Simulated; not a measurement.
Geometry relaxation of W₈HS₁₆ (charge −1) (part 3 of 3)

The same run, continued: W₈HS₁₆ (defect cell, 25 atoms in the cell, total charge −1); DFT PBE+D3(BJ), scalar-relativistic, plane waves, PAW, no spin polarisation; cutoff 420 eV, 3×3×2 k-mesh, Gaussian smearing of 0.01 eV. The structure derives from a Materials Project entry. It belongs to a series of runs on one base structure; here: H interstitial, charge -1, atoms relaxed at the host's cell.

**Trajectory as extended XYZ, continued**
```
25
Lattice="3.1541 -5.4631 0.0000 -6.3083 0.0000 0.0000 0.0000 0.0000 -12.1450" Properties=species:S:1:pos:R:3:forces:R:3 step=2 energy=-97542.48648
W    -1.5550   -0.9166   -3.0658   -0.0959   0.0139  -0.0086
W     0.0158   -3.6523   -3.0476    0.0104  -0.0250  -0.0461
W    -4.7273   -0.9165   -3.0743    0.1115  -0.0389   0.0218
W    -3.1375   -3.6624   -3.0688   -0.0751   0.0808   0.0100
W    -0.0034   -1.7581   -9.0091   -0.1812  -0.3213  -0.2010
W     1.5703   -4.5441   -9.0500   -0.1905   0.1252  -0.0102
W    -3.2019   -1.7939   -9.1446    0.3500  -0.1899   0.2176
W    -1.6350   -4.5771   -9.0112    0.2167   0.3125  -0.1976
S    -1.5681   -0.8923  -10.6312   -0.0841  -0.0343  -0.0852
S    -0.0307   -3.6219  -10.5834   -0.0024  -0.0125  -0.1367
S    -4.7886   -0.8772  -10.6628    0.1081  -0.0472   0.2149
S    -3.1660   -3.6548  -10.6392    0.0083   0.0802  -0.0083
S     0.0042   -1.8380   -4.6551    0.0659  -0.0074   0.2844
S     1.5884   -4.5630   -4.6574    0.0384   0.0072   0.1928
S    -3.1340   -1.8329   -4.6463   -0.0732   0.0155   0.2115
S    -1.5559   -4.5551   -4.6569   -0.0122  -0.0180   0.3094
S    -1.6681   -0.8935   -7.4859    0.1509  -0.0600  -0.1214
S    -0.0157   -3.6328   -7.4786   -0.0968   0.0656  -0.0654
S    -4.8676   -0.8284   -7.3102   -0.2117   0.1034  -0.2669
S    -3.2079   -3.5675   -7.4791    0.0689  -0.1140  -0.2067
S     0.0180   -1.8275   -1.4782   -0.0128  -0.0221  -0.0868
S     1.5947   -4.5640   -1.4775    0.0039   0.0091  -0.0227
S    -3.1435   -1.8300   -1.4901    0.0047  -0.0129  -0.0264
S    -1.5641   -4.5687   -1.4792    0.0190   0.0197  -0.0983
H     0.4465   -0.2551   -6.3696   -0.1209   0.0705   0.1258
25
Lattice="3.1541 -5.4631 0.0000 -6.3083 0.0000 0.0000 0.0000 0.0000 -12.1450" Properties=species:S:1:pos:R:3:forces:R:3 step=4 energy=-97542.57858
W    -1.5673   -0.9110   -3.0014    0.0121   0.0083   0.0226
W     0.0125   -3.6497   -2.9875    0.0095  -0.0032   0.0074
W    -4.7266   -0.9132   -3.0026    0.0102  -0.0089   0.0138
W    -3.1493   -3.6507   -3.0013    0.0002  -0.0138   0.0209
W    -0.0074   -1.7828   -9.0841   -0.0612  -0.0164   0.0207
W     1.5647   -4.5452   -9.1156    0.0008  -0.0060   0.0104
W    -3.1697   -1.8116   -9.1890    0.0034  -0.0017   0.0460
W    -1.6136   -4.5647   -9.0840   -0.0141   0.0578   0.0219
S    -1.5686   -0.8990  -10.6990    0.0104  -0.0006   0.0062
S    -0.0207   -3.6297  -10.6753    0.0134  -0.0086   0.0379
S    -4.7600   -0.8935  -10.6914    0.0049  -0.0029  -0.0110
S    -3.1594   -3.6547  -10.6984    0.0035  -0.0074  -0.0014
S     0.0062   -1.8305   -4.5744    0.0009  -0.0004  -0.0314
S     1.5865   -4.5584   -4.5867   -0.0031   0.0023  -0.0224
S    -3.1465   -1.8257   -4.5765   -0.0042   0.0025  -0.0132
S    -1.5664   -4.5532   -4.5745    0.0044  -0.0035  -0.0320
S    -1.6441   -0.9001   -7.5472    0.0057  -0.0045  -0.0267
S    -0.0161   -3.6324   -7.5336    0.0118  -0.0075  -0.0448
S    -4.8940   -0.8163   -7.3835    0.0575  -0.0313  -0.0045
S    -3.1970   -3.5888   -7.5477    0.0139  -0.0008  -0.0183
S     0.0108   -1.8259   -1.4226   -0.0122   0.0034   0.0079
S     1.5871   -4.5586   -1.4147   -0.0059   0.0017  -0.0044
S    -3.1476   -1.8252   -1.4197   -0.0039   0.0039  -0.0166
S    -1.5678   -4.5598   -1.4225   -0.0090   0.0096   0.0083
H     0.4220   -0.2434   -6.4192   -0.0490   0.0281   0.0025
25
Lattice="3.1541 -5.4631 0.0000 -6.3083 0.0000 0.0000 0.0000 0.0000 -12.1450" Properties=species:S:1:pos:R:3:forces:R:3 step=5 energy=-97542.57974
W    -1.5656   -0.9103   -3.0045   -0.0022   0.0069  -0.0072
W     0.0132   -3.6496   -2.9912    0.0000  -0.0009   0.0062
W    -4.7264   -0.9133   -3.0055   -0.0008   0.0009  -0.0091
W    -3.1485   -3.6520   -3.0045   -0.0078  -0.0022  -0.0065
W    -0.0107   -1.7842   -9.0805    0.0062  -0.0091   0.0029
W     1.5672   -4.5469   -9.1115   -0.0056   0.0045  -0.0019
W    -3.1717   -1.8109   -9.1815    0.0243  -0.0128  -0.0034
W    -1.6143   -4.5617   -9.0805    0.0112   0.0004   0.0026
S    -1.5699   -0.9004  -10.6946   -0.0054   0.0003  -0.0006
S    -0.0184   -3.6314  -10.6695   -0.0015   0.0009   0.0031
S    -4.7610   -0.8933  -10.6867   -0.0041   0.0022   0.0046
S    -3.1593   -3.6533  -10.6947   -0.0025   0.0040   0.0006
S     0.0071   -1.8307   -4.5800   -0.0003   0.0041   0.0054
S     1.5872   -4.5584   -4.5918   -0.0004   0.0002   0.0054
S    -3.1459   -1.8257   -4.5796    0.0019  -0.0010   0.0041
S    -1.5650   -4.5540   -4.5801   -0.0041  -0.0008   0.0055
S    -1.6423   -0.9011   -7.5435   -0.0056   0.0018   0.0056
S    -0.0135   -3.6342   -7.5333   -0.0033   0.0013   0.0026
S    -4.8916   -0.8178   -7.3825   -0.0068   0.0030   0.0009
S    -3.1947   -3.5902   -7.5434   -0.0062   0.0029   0.0040
S     0.0101   -1.8257   -1.4249    0.0024  -0.0027  -0.0041
S     1.5867   -4.5582   -1.4180    0.0020  -0.0006  -0.0022
S    -3.1473   -1.8249   -1.4245    0.0038  -0.0024  -0.0014
S    -1.5679   -4.5589   -1.4249    0.0038  -0.0009  -0.0041
H     0.4103   -0.2369   -6.4203    0.0007  -0.0002  -0.0131
```

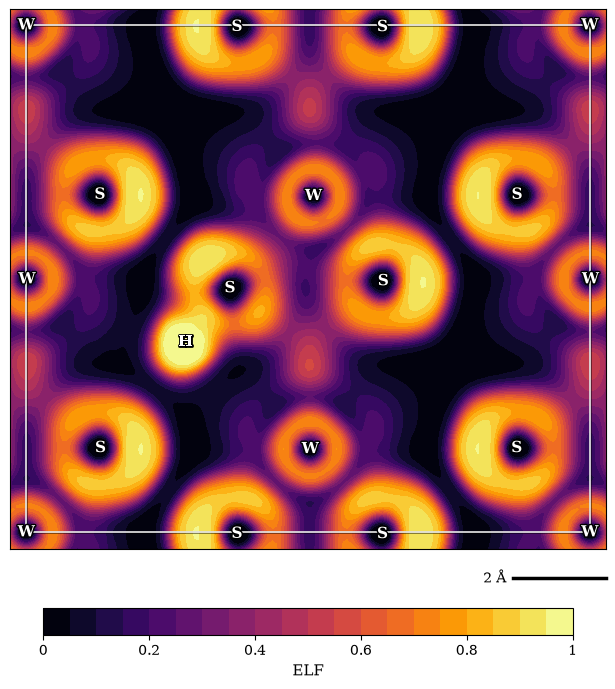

ELF on the (110) plane of the calculation cell. S–H (1.51 Å): the ELF climbs to about 1 towards the hydrogen, as it does in any bond to H; a covalent bond by its length. W–S (2.37 Å): the ELF is about 0.50 at the midpoint. W–S (2.42 Å): the ELF is about 0.50 at the midpoint. W–S (2.68 Å): the ELF is about 0.40 at the midpoint. The ELF has a maximum of about 0.55 in the space between the atoms. The strong features right at W lie inside the PAW spheres (semicore, d or f shells) and say nothing about bonding. In a PAW calculation such maps are meaningful between the atoms, not at the nuclei.

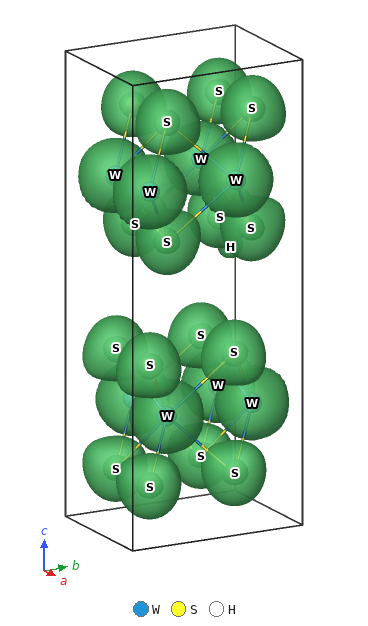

Isosurface of the valence pseudo-density at 0.8 e/Å³ (green), seen slightly off an axis. Sticks mark near contacts. The outline is the calculation cell. At this value the density breaks into separate islands; it holds about 55 % of the electrons treated as valence (semicore included). It is pinched off along the W–S (2.37 Å), W–S (2.42 Å) and W–S (2.68 Å) contacts. On the grid the lowest density along these lines, outside the cores, is 1.1 e/Å³ (S–H, 1.51 Å), 0.66 e/Å³ (W–S, 2.37 Å), 0.62 e/Å³ (W–S, 2.42 Å) and 0.38 e/Å³ (W–S, 2.68 Å).

The run was set up as follows.

**Input file**
```yaml
crystal:
  lattice:
    - [3.1541397672, -5.463130331, 0.0]
    - [-6.3082795344, 0.0, 0.0]
    - [0.0, 0.0, -12.1450302921]
  atoms:
    - { symbol: W, position: [0.1646371998, 0.3347552192, 0.2472422308] }
    - { symbol: W, position: [0.6653236109, 0.3342004125, 0.2464599833] }
    - { symbol: W, position: [0.1646630985, 0.8349401612, 0.2470999339] }
    - { symbol: W, position: [0.6648898854, 0.8349819905, 0.2472429663] }
    - { symbol: W, position: [0.3300317164, 0.1678393848, 0.7494105902] }
    - { symbol: W, position: [0.83131625, 0.1689276689, 0.750133227] }
    - { symbol: W, position: [0.3322292539, 0.6682517331, 0.7524170466] }
    - { symbol: W, position: [0.8324250249, 0.6700878757, 0.7493785728] }
    - { symbol: S, position: [0.1658065478, 0.334848403, 0.8803318272] }
    - { symbol: S, position: [0.6645505735, 0.3355033094, 0.8794660787] }
    - { symbol: S, position: [0.1647167184, 0.8355159748, 0.8795377367] }
    - { symbol: S, position: [0.6656251328, 0.8344217786, 0.8803175428] }
    - { symbol: S, position: [0.3324321306, 0.1628717077, 0.3748993815] }
    - { symbol: S, position: [0.833362431, 0.1669595494, 0.3764615376] }
    - { symbol: S, position: [0.3312812984, 0.6684263435, 0.3770199012] }
    - { symbol: S, position: [0.8345859208, 0.6698672847, 0.3750550685] }
    - { symbol: S, position: [0.1671056706, 0.3378807751, 0.6184197539] }
    - { symbol: S, position: [0.6647011797, 0.3351852326, 0.619974305] }
    - { symbol: S, position: [0.1512914376, 0.8474841745, 0.6162416373] }
    - { symbol: S, position: [0.6619774686, 0.8342622481, 0.6211346914] }
    - { symbol: S, position: [0.3313814063, 0.1681055829, 0.1173379385] }
    - { symbol: S, position: [0.8319273916, 0.1676813164, 0.1172103829] }
    - { symbol: S, position: [0.3313745632, 0.6682648239, 0.117521408] }
    - { symbol: S, position: [0.8314780842, 0.6681339847, 0.1173439018] }
    - { symbol: H, position: [0.0630683738, -0.0619252053, 0.5291112537] }
  host:
    lattice:
      - [3.1541397672, 0.0, 0.0]
      - [-1.5770698836, 2.7315651655, 0.0]
      - [0.0, 0.0, 12.1450302921]
    atoms:
      - { symbol: W, position: [0.3333333333, 0.6666666667, 0.7501964938] }
      - { symbol: W, position: [0.6666666667, 0.3333333333, 0.2498035062] }
      - { symbol: S, position: [0.3333333333, 0.6666666667, 0.1201425056] }
      - { symbol: S, position: [0.6666666667, 0.3333333333, 0.6205429627] }
      - { symbol: S, position: [0.3333333333, 0.6666666667, 0.3794570373] }
      - { symbol: S, position: [0.6666666667, 0.3333333333, 0.8798574944] }
total_charge: -1
basis:
  ecutwfc: 420
  xc_grid: 2
kpoints:
  mp_grid: { grid: [3, 3, 2], shift: [0.0, 0.0, 0.5] }
hamiltonian:
  xc: pbe
  dispersion: d3bj
scf:
  occupations: { method: gaussian, width: 0.01 }
output:
  forces: true
  stress: false
  eigenvalues: true
  charged_corrections:
    defect_position: [0.0, 0.0, 0.5]
    epsilon: [[14.1706, 0.0, 0.0], [0.0, 14.1706, 0.0], [0.0, 0.0, 6.6521]]
  write_density: true
  write_potential: true
  elf: true
  volumetric_format: npy
relax:
  adjacent_minimum: "off"
  f_tol: 0.025
  max_steps: 45
```

Command:
```bash
dft run input.yaml --threads 4 --pin off --max-ram 10240MiB --backend cpu --events-out ev --progress --plain --runs-dir out
```

**Results in brief**

| quantity | value |
| --- | --- |
| outcome | converged |
| electrons treated | 210 |
| free energy | −97542.5797 eV |
| Fermi energy | 13.057 eV |
| gap on the k-point mesh | none (metallic) |
| final volume | 418.55 Å³ |
| largest force (length of the vector) at the end | 0.028 eV/Å |
| hardware | 4 threads of Arm Neoverse V2, 24 GiB of memory available, shared host |
| wall time | 2.2 min (CPU time 8.6 min) |
| peak memory | 1.4 GiB |

**Remarks**

The cell is charged and computed with a neutralising background, so its energy and pressure depend on the cell and aren't those of a real crystal. Spin–orbit coupling is left out, which matters for W.
